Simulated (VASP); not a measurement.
# Geometry relaxation of CdTe (part 3 of 3)

The same run, continued: CdTe (F-43m, 2 atoms in the cell); Kohn-Sham DFT of a periodic cell, PBE, VASP PAW PBE potentials, recommended, no spin polarisation (VASP 6.6.1); cutoff 520 eV, 2×2×2 k-mesh, Gaussian smearing of 0.02 eV. The structure derives from an entry of the Crystallography Open Database.

Geometry of the input (Å; fractional positions):
```
0.0000  3.2050  3.2050
3.2050  0.0000  3.2050
3.2050  3.2050  0.0000
Cd 0.0000  0.0000  0.0000
Te 0.2500  0.2500  0.2500
```

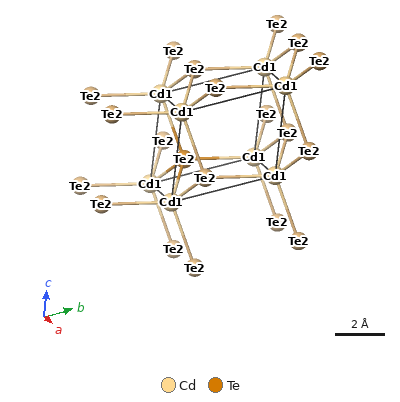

Figure 1. The geometry at step 9 of the log (ball-and-stick view of the cell of the calculation, seen slightly off an axis; neighbours outside the cell are drawn fainter; atoms are numbered from 1 in the order of the input).

## Parts of OUTCAR, continued
```
 -----------------------------------------------------------------------------------
      0.00000      0.00000      0.00000        -0.000000     -0.000000     -0.000000
      1.70609      1.70609      1.70609         0.000000      0.000000      0.000000
 -----------------------------------------------------------------------------------
    total drift:                               -0.000000     -0.000000     -0.000000

  FREE ENERGIE OF THE ION-ELECTRON SYSTEM (eV)
  ---------------------------------------------------
  free  energy   TOTEN  =        -3.6958202155 eV

  energy  without entropy=       -3.6958202073  energy(sigma->0) =       -3.69582021

[... ionic steps 4 to 16 ...]

--------------------------------------- Ionic step       17  -------------------------------------------

 number of electron      17.9999997 magnetization

------------------------ aborting loop because EDIFF is reached ----------------------------------------

  FORCE on cell =-STRESS in cart. coord.  units (eV):
  Direction    XX          YY          ZZ          XY          YZ          ZX
  --------------------------------------------------------------------------------------
  -------------------------------------------------------------------------------------
  Total        0.0177811      0.0177811      0.0177811      0.0000000     -0.0000000      0.0000000
  in kB        0.3596736      0.3596736      0.3596736      0.0000000     -0.0000000      0.0000000
  external PRESSURE =       0.3596736 kB  Pullay stress =       0.0000000 kB

 VOLUME and BASIS-vectors are now :
 -----------------------------------------------------------------------------
  energy-cutoff  :      520.00
  volume of cell :       79.21
      direct lattice vectors                 reciprocal lattice vectors
     0.000000000  3.408608564  3.408608564    -0.146687421  0.146687421  0.146687421
     3.408608564 -0.000000000  3.408608564     0.146687421 -0.146687421  0.146687421
     3.408608564  3.408608564 -0.000000000     0.146687421  0.146687421 -0.146687421

 POSITION                                       TOTAL-FORCE (eV/Angst)
 -----------------------------------------------------------------------------------
      0.00000      0.00000      0.00000        -0.000000     -0.000000     -0.000000
      1.70430      1.70430      1.70430         0.000000      0.000000      0.000000
 -----------------------------------------------------------------------------------
    total drift:                               -0.000000     -0.000000     -0.000000

  FREE ENERGIE OF THE ION-ELECTRON SYSTEM (eV)
  ---------------------------------------------------
  free  energy   TOTEN  =        -3.6958394205 eV

  energy  without entropy=       -3.6958394191  energy(sigma->0) =       -3.69583942

--------------------------------------- Ionic step       18  -------------------------------------------

 number of electron      17.9999997 magnetization

------------------------ aborting loop because EDIFF is reached ----------------------------------------

  FORCE on cell =-STRESS in cart. coord.  units (eV):
  Direction    XX          YY          ZZ          XY          YZ          ZX
  --------------------------------------------------------------------------------------
  -------------------------------------------------------------------------------------
  Total        0.0114433      0.0114433      0.0114433      0.0000000     -0.0000000      0.0000000
  in kB        0.2313676      0.2313676      0.2313676      0.0000000     -0.0000000      0.0000000
  external PRESSURE =       0.2313676 kB  Pullay stress =       0.0000000 kB

 VOLUME and BASIS-vectors are now :
 -----------------------------------------------------------------------------
  energy-cutoff  :      520.00
  volume of cell :       79.24
      direct lattice vectors                 reciprocal lattice vectors
     0.000000000  3.409126467  3.409126467    -0.146665137  0.146665137  0.146665137
     3.409126467 -0.000000000  3.409126467     0.146665137 -0.146665137  0.146665137
     3.409126467  3.409126467 -0.000000000     0.146665137  0.146665137 -0.146665137

 POSITION                                       TOTAL-FORCE (eV/Angst)
 -----------------------------------------------------------------------------------
      0.00000      0.00000      0.00000        -0.000000      0.000000      0.000000
      1.70456      1.70456      1.70456         0.000000     -0.000000     -0.000000
 -----------------------------------------------------------------------------------
    total drift:                               -0.000000     -0.000000     -0.000000

  FREE ENERGIE OF THE ION-ELECTRON SYSTEM (eV)
  ---------------------------------------------------
  free  energy   TOTEN  =        -3.6958454588 eV

  energy  without entropy=       -3.6958454570  energy(sigma->0) =       -3.69584546

--------------------------------------- Ionic step       19  -------------------------------------------

 number of electron      17.9999997 magnetization

 Free energy of the ion-electron system (eV)
  ---------------------------------------------------
  ext. energy  EPLUGINS =         0.00000000
  ---------------------------------------------------
  free energy    TOTEN  =        -3.69584852 eV

  energy without entropy =       -3.69584852  energy(sigma->0) =       -3.69584852

 E-fermi :   1.4385     XC(G=0):  -7.7870     alpha+bet : -6.3740

 val. band max:        1.3614959082   @ k =   0.0000   0.0000   0.0000
 cond. band min:       1.5127909643   @ k =   0.0000   0.0000   0.0000
 fundamental gap:      0.1512950561
 Fermi energy:         1.4385491448

 k-point     1 :       0.0000    0.0000    0.0000
  band No.  band energies     occupation
      1      -8.9933      2.00000
      2      -6.8850      2.00000
      3      -6.8850      2.00000
      4      -6.8850      2.00000
      5      -6.7393      2.00000
      6      -6.7393      2.00000
      7       1.3615      2.00000
      8       1.3615      2.00000
      9       1.3615      2.00000
     10       1.5128      0.00000
     11       5.8154      0.00000
     12       5.8154      0.00000
     13       5.8154      0.00000

 k-point     2 :       0.5000    0.0000    0.0000
  band No.  band energies     occupation
      1      -8.7400      2.00000
      2      -6.8485      2.00000
      3      -6.8485      2.00000
      4      -6.7327      2.00000
      5      -6.7327      2.00000
      6      -6.4416      2.00000
      7      -2.4147      2.00000
      8       0.7618      2.00000
      9       0.7618      2.00000
     10       2.8446      0.00000
     11       6.3785      0.00000
     12       6.3785      0.00000
     13       8.0976      0.00000

 k-point     3 :       0.5000    0.5000    0.0000
  band No.  band energies     occupation
      1      -8.6660      2.00000
      2      -6.7917      2.00000
      3      -6.7917      2.00000
      4      -6.7882      2.00000
      5      -6.7203      2.00000
      6      -6.3264      2.00000
      7      -2.4247      2.00000
      8      -0.0892      2.00000
      9      -0.0892      2.00000
     10       3.8407      0.00000
     11       4.0914      0.00000
     12       9.4563      0.00000
     13       9.5698      0.00000

------------------------ aborting loop because EDIFF is reached ----------------------------------------

  FORCE on cell =-STRESS in cart. coord.  units (eV):
  Direction    XX          YY          ZZ          XY          YZ          ZX
  --------------------------------------------------------------------------------------
  -------------------------------------------------------------------------------------
  Total       -0.0018418     -0.0018418     -0.0018418      0.0000000      0.0000000      0.0000000
  in kB       -0.0372050     -0.0372050     -0.0372050      0.0000000      0.0000000      0.0000000
  external PRESSURE =      -0.0372050 kB  Pullay stress =       0.0000000 kB

 VOLUME and BASIS-vectors are now :
 -----------------------------------------------------------------------------
  energy-cutoff  :      520.00
  volume of cell :       79.31
      direct lattice vectors                 reciprocal lattice vectors
     0.000000000  3.410162275  3.410162275    -0.146620589  0.146620589  0.146620589
     3.410162275  0.000000000  3.410162275     0.146620589 -0.146620589  0.146620589
     3.410162275  3.410162275  0.000000000     0.146620589  0.146620589 -0.146620589

 POSITION                                       TOTAL-FORCE (eV/Angst)
 -----------------------------------------------------------------------------------
      0.00000      0.00000      0.00000        -0.000000     -0.000000      0.000000
      1.70508      1.70508      1.70508         0.000000      0.000000     -0.000000
 -----------------------------------------------------------------------------------
    total drift:                               -0.000000     -0.000000     -0.000000

  FREE ENERGIE OF THE ION-ELECTRON SYSTEM (eV)
  ---------------------------------------------------
  free  energy   TOTEN  =        -3.6958485189 eV

  energy  without entropy=       -3.6958485159  energy(sigma->0) =       -3.69584852

 reached required accuracy - stopping structural energy minimisation
```

## CONTCAR
```
CdTe
   1.00000000000000
     0.0000000000000000    3.4101622753088030    3.4101622753088030
     3.4101622753088030    0.0000000000000000    3.4101622753088030
     3.4101622753088030    3.4101622753088030    0.0000000000000000
  Cd              Te
     1     1
Direct
     0.0000000000000000    0.0000000000000000    0.0000000000000000
     0.2500000000000000    0.2500000000000000    0.2500000000000000

  0.00000000E+00  0.00000000E+00  0.00000000E+00
  0.00000000E+00  0.00000000E+00  0.00000000E+00
```

## Trajectory as extended XYZ (Å, eV, eV/Å), 19 frames, from step=0 to step=18
```
2
Lattice="0.0000 3.2050 3.2050 3.2050 0.0000 3.2050 3.2050 3.2050 0.0000" Properties=species:S:1:pos:R:3:forces:R:3 step=0 energy=-3.39967
Cd    0.0000    0.0000    0.0000    0.0000   0.0000   0.0000
Te    1.6025    1.6025    1.6025    0.0000   0.0000   0.0000
2
Lattice="0.0000 3.4713 3.4713 3.4713 0.0000 3.4713 3.4713 3.4713 -0.0000" Properties=species:S:1:pos:R:3:forces:R:3 step=1 energy=-3.67815
Cd    6.9427    6.9427    6.9427    0.0000   0.0000   0.0000
Te    1.7357    1.7357    1.7357    0.0000   0.0000   0.0000
2
Lattice="0.0000 3.4122 3.4122 3.4122 0.0000 3.4122 3.4122 3.4122 -0.0000" Properties=species:S:1:pos:R:3:forces:R:3 step=2 energy=-3.69582
Cd    0.0000    0.0000    0.0000    0.0000   0.0000   0.0000
Te    1.7061    1.7061    1.7061    0.0000   0.0000   0.0000
2
Lattice="0.0000 3.4080 3.4080 3.4080 0.0000 3.4080 3.4080 3.4080 -0.0000" Properties=species:S:1:pos:R:3:forces:R:3 step=3 energy=-3.69583
Cd    0.0000    0.0000    0.0000    0.0000   0.0000   0.0000
Te    1.7040    1.7040    1.7040    0.0000   0.0000   0.0000
2
Lattice="0.0000 3.4080 3.4080 3.4080 0.0000 3.4080 3.4080 3.4080 -0.0000" Properties=species:S:1:pos:R:3:forces:R:3 step=4 energy=-3.69583
Cd    0.0000    3.4080    3.4080    0.0000   0.0000   0.0000
Te    1.7040    1.7040    1.7040    0.0000   0.0000   0.0000
2
Lattice="0.0000 3.4081 3.4081 3.4081 -0.0000 3.4081 3.4081 3.4081 -0.0000" Properties=species:S:1:pos:R:3:forces:R:3 step=5 energy=-3.69583
Cd    0.0000    0.0000    0.0000    0.0000   0.0000   0.0000
Te    1.7040    1.7040    1.7040    0.0000   0.0000   0.0000
2
Lattice="0.0000 3.4081 3.4081 3.4081 -0.0000 3.4081 3.4081 3.4081 -0.0000" Properties=species:S:1:pos:R:3:forces:R:3 step=6 energy=-3.69583
Cd    0.0000    0.0000    0.0000    0.0000   0.0000   0.0000
Te    1.7040    1.7040    1.7040    0.0000   0.0000   0.0000
2
Lattice="0.0000 3.4081 3.4081 3.4081 -0.0000 3.4081 3.4081 3.4081 -0.0000" Properties=species:S:1:pos:R:3:forces:R:3 step=7 energy=-3.69583
Cd    0.0000    0.0000    0.0000    0.0000   0.0000   0.0000
Te    1.7040    1.7040    1.7040    0.0000   0.0000   0.0000
2
Lattice="0.0000 3.4081 3.4081 3.4081 -0.0000 3.4081 3.4081 3.4081 -0.0000" Properties=species:S:1:pos:R:3:forces:R:3 step=8 energy=-3.69583
Cd    0.0000    0.0000    0.0000    0.0000   0.0000   0.0000
Te    1.7040    1.7040    1.7040    0.0000   0.0000   0.0000
2
Lattice="0.0000 3.4081 3.4081 3.4081 -0.0000 3.4081 3.4081 3.4081 -0.0000" Properties=species:S:1:pos:R:3:forces:R:3 step=9 energy=-3.69583
Cd    0.0000    0.0000    0.0000    0.0000   0.0000   0.0000
Te    1.7040    1.7040    1.7040    0.0000   0.0000   0.0000
2
Lattice="0.0000 3.4081 3.4081 3.4081 -0.0000 3.4081 3.4081 3.4081 -0.0000" Properties=species:S:1:pos:R:3:forces:R:3 step=10 energy=-3.69583
Cd    0.0000    0.0000    0.0000    0.0000   0.0000   0.0000
Te    1.7040    1.7040    1.7040    0.0000   0.0000   0.0000
2
Lattice="0.0000 3.4081 3.4081 3.4081 -0.0000 3.4081 3.4081 3.4081 -0.0000" Properties=species:S:1:pos:R:3:forces:R:3 step=11 energy=-3.69583
Cd    0.0000    0.0000    0.0000    0.0000   0.0000   0.0000
Te    1.7041    1.7041    1.7041    0.0000   0.0000   0.0000
2
Lattice="0.0000 3.4081 3.4081 3.4081 -0.0000 3.4081 3.4081 3.4081 -0.0000" Properties=species:S:1:pos:R:3:forces:R:3 step=12 energy=-3.69583
Cd    0.0000    0.0000    0.0000    0.0000   0.0000   0.0000
Te    1.7041    1.7041    1.7041    0.0000   0.0000   0.0000
2
Lattice="0.0000 3.4082 3.4082 3.4082 -0.0000 3.4082 3.4082 3.4082 -0.0000" Properties=species:S:1:pos:R:3:forces:R:3 step=13 energy=-3.69583
Cd    0.0000    0.0000    0.0000    0.0000   0.0000   0.0000
Te    1.7041    1.7041    1.7041    0.0000   0.0000   0.0000
2
Lattice="0.0000 3.4082 3.4082 3.4082 -0.0000 3.4082 3.4082 3.4082 -0.0000" Properties=species:S:1:pos:R:3:forces:R:3 step=14 energy=-3.69583
Cd    0.0000    0.0000    0.0000    0.0000   0.0000   0.0000
Te    1.7041    1.7041    1.7041    0.0000   0.0000   0.0000
2
Lattice="0.0000 3.4083 3.4083 3.4083 -0.0000 3.4083 3.4083 3.4083 -0.0000" Properties=species:S:1:pos:R:3:forces:R:3 step=15 energy=-3.69584
Cd    0.0000    0.0000    0.0000    0.0000   0.0000   0.0000
Te    1.7042    1.7042    1.7042    0.0000   0.0000   0.0000
2
Lattice="0.0000 3.4086 3.4086 3.4086 -0.0000 3.4086 3.4086 3.4086 -0.0000" Properties=species:S:1:pos:R:3:forces:R:3 step=16 energy=-3.69584
Cd    0.0000    0.0000    0.0000    0.0000   0.0000   0.0000
Te    1.7043    1.7043    1.7043    0.0000   0.0000   0.0000
2
Lattice="0.0000 3.4091 3.4091 3.4091 -0.0000 3.4091 3.4091 3.4091 -0.0000" Properties=species:S:1:pos:R:3:forces:R:3 step=17 energy=-3.69585
Cd    0.0000    0.0000    0.0000    0.0000   0.0000   0.0000
Te    1.7046    1.7046    1.7046    0.0000   0.0000   0.0000
2
Lattice="0.0000 3.4102 3.4102 3.4102 0.0000 3.4102 3.4102 3.4102 0.0000" Properties=species:S:1:pos:R:3:forces:R:3 step=18 energy=-3.69585
Cd    0.0000    0.0000    0.0000    0.0000   0.0000   0.0000
Te    1.7051    1.7051    1.7051    0.0000   0.0000   0.0000
```

Time and hardware: the PBE cell relaxation behind this (2 atoms in its input) took 37 s (wall time) on one MPI rank of AMD EPYC 9R45 (Zen 5). Command: `mpirun -np 1 vasp_std > vasp.out`. The host was shared, so the time is rough.
